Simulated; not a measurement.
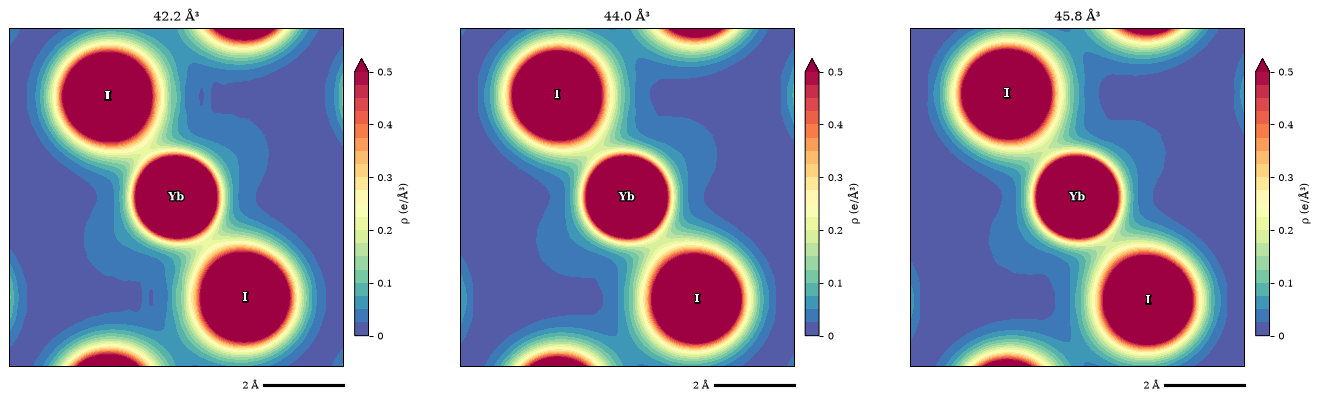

YbI2. The valence electron density of cells scaled evenly to different volumes (given per atom above each panel), on the (110) plane of each (indices in the axes of the cell below), at one length scale and on one colour scale.

A structure from a database of computed crystals, not necessarily the ambient phase; no Hubbard U on the f states and no spin–orbit coupling; the program warned that a starting moment wasn't kept; spin-polarised, but the moments vanished.

Theory: Kohn-Sham DFT of a periodic cell, LDA, built-in PAW.

The largest cell:

```cif
data_structure
_symmetry_space_group_name_H-M 'P 1'
_symmetry_Int_Tables_number 1
_cell_length_a 4.5255
_cell_length_b 4.5255
_cell_length_c 7.7480
_cell_angle_alpha 90.000
_cell_angle_beta 90.000
_cell_angle_gamma 120.000
_cell_volume 137.42
loop_
_atom_site_label
_atom_site_type_symbol
_atom_site_fract_x
_atom_site_fract_y
_atom_site_fract_z
_atom_site_occupancy
Yb1 Yb 0.00000 0.00000 0.00000 1
I1 I 0.66667 0.33333 0.23088 1
I2 I 0.33333 0.66667 0.76912 1
```

| volume (Å³/atom) | Yb–I contact in the plane (Å) | ρ at its midpoint (e/Å³) | pressure (GPa) | gap on the mesh (eV) | 
| --- | --- | --- | --- | --- |
| 42.21 | 3.081 | 0.226 | −1.2 | 0.82 | 
| 44.01 | 3.125 | 0.212 | −2.1 | 0.89 | 
| 44.91 | 3.146 | ? | ? | ? | 
| 45.81 | 3.166 | 0.199 | −2.7 | 0.93 | 

Question: Estimate the missing row, and compare with the calculation.

Answer: Over the known rows ln ρ falls by 1.50 per Å of Yb–I distance (a least-squares line), which gives 0.205 e/Å³ at 3.146 Å; the calculation gives 0.205 e/Å³. For the pressure, a straight line in volume between the neighbouring rows gives −2.4 GPa; the calculation gives −2.4. For the gap on the mesh, a straight line in volume between the neighbouring rows gives 0.91 eV; the calculation gives 0.92.

Timing: 4 timed runs behind this (LDA single point; inputs of 3 atoms) needed 15 to 18 s of wall time each, on 2 threads of Intel Xeon at 2.7 GHz. Launch command: `dft run input.yaml --threads 2 --pin off --max-ram 5632MiB --backend cpu --events-out ev --progress --plain --runs-dir out`. The hosts were shared, so the times are rough. The program was a development build.
